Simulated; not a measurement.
Take the following structure.

```cif
data_structure
_symmetry_space_group_name_H-M 'P m -3 m'
_symmetry_Int_Tables_number 221
_cell_length_a 4.0560
_cell_length_b 4.0560
_cell_length_c 4.0560
_cell_angle_alpha 90.000
_cell_angle_beta 90.000
_cell_angle_gamma 90.000
_cell_volume 66.73
loop_
_atom_site_label
_atom_site_type_symbol
_atom_site_symmetry_multiplicity
_atom_site_Wyckoff_symbol
_atom_site_fract_x
_atom_site_fract_y
_atom_site_fract_z
_atom_site_occupancy
Li1 Li 3 d 0.50000 0.00000 0.00000 1
Br1 Br 1 b 0.50000 0.50000 0.50000 1
O1 O 1 a 0.00000 0.00000 0.00000 1
```

> Give a crystallographic description of this input.

The formula is Li3BrO. Its lattice is primitive cubic, its space group Pm-3m (No. 221). The prototype is cubic antiperovskite. It has 5 atoms to the cell (3 Li, 1 Br, 1 O). Around each Li lie four Br and two O in a distorted octahedral arrangement (2.87 Å to Br, 2.03 Å to O). The Br atoms are each bonded to twelve Li in a cuboctahedral arrangement at 2.87 Å. O is linked to six Li in an octahedral arrangement at 2.03 Å. The bonds build a three-dimensional framework.

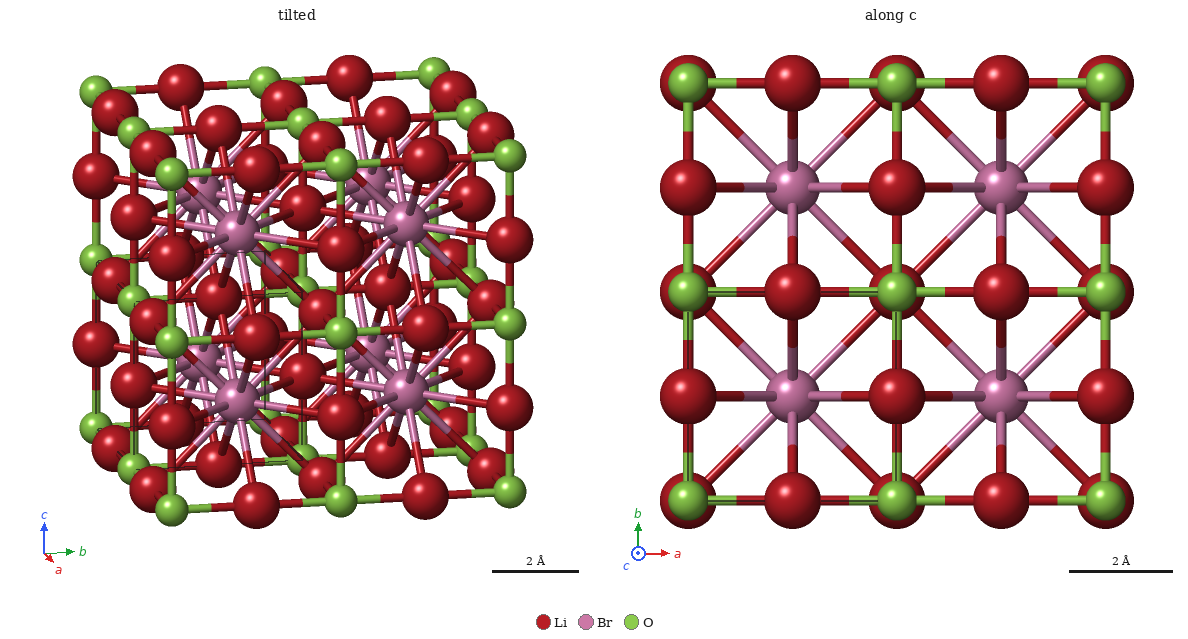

Shown here is a ball-and-stick view of the crystal, taken slightly off an axis and along the c axis. The solid frame is a single conventional unit cell within a 2×2×2 block. Colours: lithium red, bromine pink, oxygen green.

The cell started as a structure as deposited in the Crystallography Open Database. Earlier steps of the study may have refined or changed the cell and positions. The program was used for an electronic-structure calculation on it.

Time and hardware: a run of the PBE single point behind this (5 atoms in its input) took 2.5 s of wall time on one thread of Intel Xeon at 2.5 GHz (Skylake/Cascade Lake), with a peak memory of 0.31 GiB. The command was `dft run input.yaml --threads 1 --pin off --max-ram 2560MiB --backend cpu --events-out ev --progress --plain --runs-dir out`. The host was shared with other jobs. The program was a development build.
